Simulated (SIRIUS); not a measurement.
**A series of single points on NaF**

System: NaF (2 atoms in the cell).
Method: Kohn-Sham DFT of a periodic cell, PBEsol, dojo-sr-pbesol-0.4.1-standard, no spin polarisation (SIRIUS 7.12.0).

The 7 runs differ only in the geometry, by an even scaling of the cell at fixed fractional positions. The structure derives from an entry of the Crystallography Open Database.

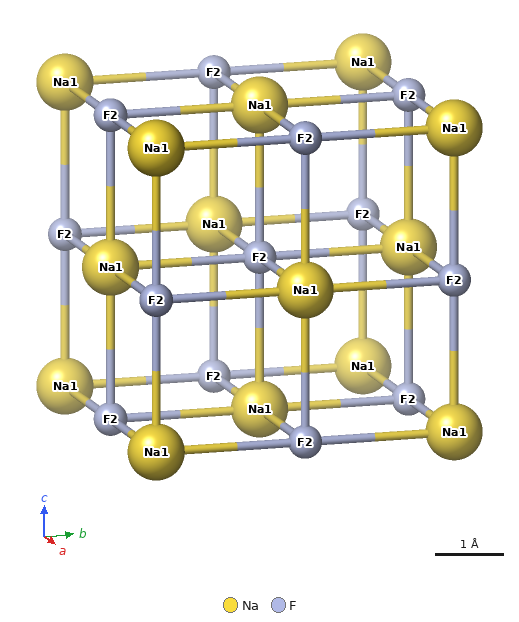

Figure 1. The structure of run 4 (ball-and-stick view of the cell 4 times as large as that of the calculation, set on its symmetry axes, seen slightly off an axis; atoms are numbered from 1 in the order of the input). An atom can appear more than once, as a periodic image.

**Input of run 4**
```
{
  "control": {
    "processing_unit": "cpu",
    "verbosity": 2,
    "num_bands_to_print": 15,
    "print_forces": true,
    "print_stress": true
  },
  "parameters": {
    "electronic_structure_method": "pseudopotential",
    "xc_functionals": ["XC_GGA_X_PBE_SOL", "XC_GGA_C_PBE_SOL"],
    "gk_cutoff": 9.4,
    "pw_cutoff": 18.8,
    "ngridk": [10, 10, 10],
    "shiftk": [0, 0, 0],
    "smearing": "fermi_dirac",
    "smearing_width": 0.0018374661,
    "num_bands": 15,
    "num_mag_dims": 0,
    "num_dft_iter": 100,
    "energy_tol": 1e-08,
    "density_tol": 1e-06
  },
  "iterative_solver": {
    "type": "davidson",
    "min_tolerance": 1e-10
  },
  "mixer": {
    "type": "anderson",
    "beta": 0.7,
    "max_history": 8
  },
  "settings": {
    "tol_ne": 1e-10,
    "pseudo_grid_cutoff": 6.5
  },
  "unit_cell": {
    "lattice_vectors": [
      [0.0, 4.384164609132, 4.384164609132],
      [4.384164609132, 0.0, 4.384164609132],
      [4.384164609132, 4.384164609132, 0.0]
    ],
    "atom_coordinate_units": "lattice",
    "atom_types": ["Na", "F"],
    "atom_files": {
      "F": "F.json",
      "Na": "Na.json"
    },
    "atoms": {
      "Na": [
        [0.0, 0.0, 0.0]
      ],
      "F": [
        [0.5, 0.5, 0.5]
      ]
    }
  }
}
```

Command:
```bash
upf_to_json F.upf
upf_to_json Na.upf
OMP_NUM_THREADS=1 sirius.scf --input=sirius.json --output=out.json --task=0
```

Run 6 differs from it as follows:
```diff
-      [0.0, 4.384164609132, 4.384164609132],
-      [4.384164609132, 0.0, 4.384164609132],
-      [4.384164609132, 4.384164609132, 0.0]
+      [0.0, 4.441857601708, 4.441857601708],
+      [4.441857601708, 0.0, 4.441857601708],
+      [4.441857601708, 4.441857601708, 0.0]
```

**Results, with one run withheld**

| run | volume per atom (Å³) | free energy per atom, from the lowest run given (meV) | pressure (GPa) | gap on the mesh (eV) |
| --- | --- | --- | --- | --- |
| 1 | 11.738 | 5.64 | 2.97 | 6.52 |
| 2 | 11.988 | 1.99 | 1.72 | 6.40 |
| 3 | 12.237 | 0.18 | 0.61 | 6.29 |
| 4 | 12.487 | 0.00 | −0.38 | 6.18 |
| 5 | 12.737 | 1.28 | −1.26 | 6.08 |
| 6 | 12.987 | ? | ? | ? |
| 7 | 13.236 | 7.62 | −2.76 | 5.89 |

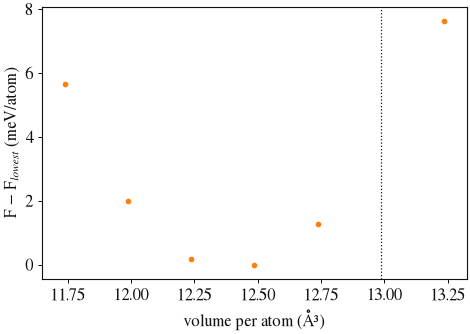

Figure 2. Free energy per atom of the runs given; the dotted line marks run 6.

What should run 6 give?

A cubic polynomial in V^(−2/3) (the Birch–Murnaghan form), fitted to the 6 runs given, misses them by under 0.01 meV per atom. With x = V^(−2/3) − 0.18678 Å⁻², it reads F = −0.11417 + 5.599 x + 1.2111e+05 x² + 1.8527e+05 x³ (meV per atom). At run 6 it gives 3.87 meV per atom, and the run itself gives 3.87. The slope of the fit gives a pressure −dF/dV of −2.05 GPa there, and the run prints −2.05 GPa. The fit has its minimum at 12.390 Å³ per atom, where V d²F/dV² gives 48.5 GPa: the bulk modulus at this level, since symmetry fixes the shape and the positions. The gap on the mesh goes, without turning, from 6.52 eV in run 1 to 5.89 eV in run 7; run 6 has 5.98 eV. These are gaps of this functional on this mesh, which can miss the band edges; they aren't the measured gap.

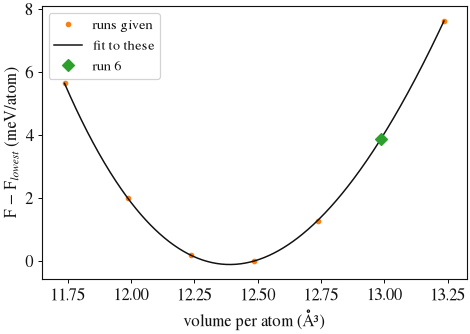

Figure 3. The fit and the withheld run.

**Some lines of the output (run 6)**
```
[...]
[find] band gap (eV)                  :       5.98084234
[find] Efermi                         :       0.08759935
[find] Total energy                   :     -70.30423780 (Ha),    -140.60847560 (Ry)
[find] Free energy (E-TS)             :     -70.30423780 (Ha),    -140.60847560 (Ry)
[find] band gap (eV)                  :       5.98172007
[find] Efermi                         :       0.08760681
[find] band gap (eV)                  :       5.98179401
[find] Efermi                         :       0.19408107
[find] band gap (eV)                  :       5.98174106
[find] Efermi                         :       0.19408094
[find] band gap (eV)                  :       5.98171277
[find] Efermi                         :       0.19408085
[find] band gap (eV)                  :       5.98172370
[find] Efermi                         :       0.19408087
```

Timing: 7 timed runs behind this (PBEsol single point; inputs of 2 atoms) took 17 s of wall time each, on one thread of Intel Xeon 6975P-C (Granite Rapids). The hosts were shared with other jobs.
